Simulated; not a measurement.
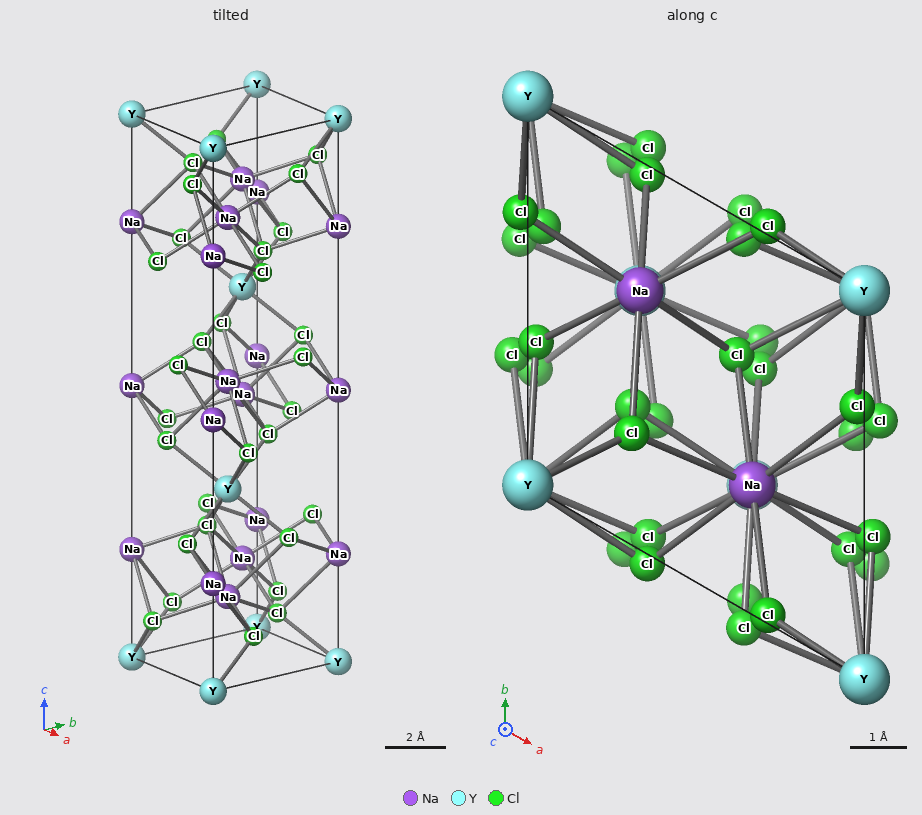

The figure gives a ball-and-stick picture of the atoms, viewed slightly off an axis and along the c axis. Atoms at the boundary of the conventional unit cell (the box) are drawn once for each face, edge or corner they touch.

Connected in the drawing: Cl–Na up to 3.47 Å, Cl–Y up to 3.33 Å (cut-off distances).

The composition is Na3YCl6.

What lies around Cl?

Answer. Each Cl has three Na and one Y (about 2.8 to 3.0 Å to Na, 2.6 Å to Y).

What lies around Y?

Answer. Each Y has six Cl in an octahedral arrangement at about 2.6 Å.

Describe the bonded network.

Answer. With all bonds counted the structure is a three-dimensional framework. Leaving out the bonds to Na, what remains is separate YCl6 groups.

The structure was taken from a structure listed in the Materials Project. It was relaxed at fixed volume with DFT PBE, scalar-relativistic, plane waves, PAW.

Timing: the PBE fixed-volume relaxation behind this (10 atoms in its input) needed 49 s of wall time on 2 threads of Arm Neoverse V2, with a peak memory of 0.77 GiB. The host was shared, and the program was a development build.
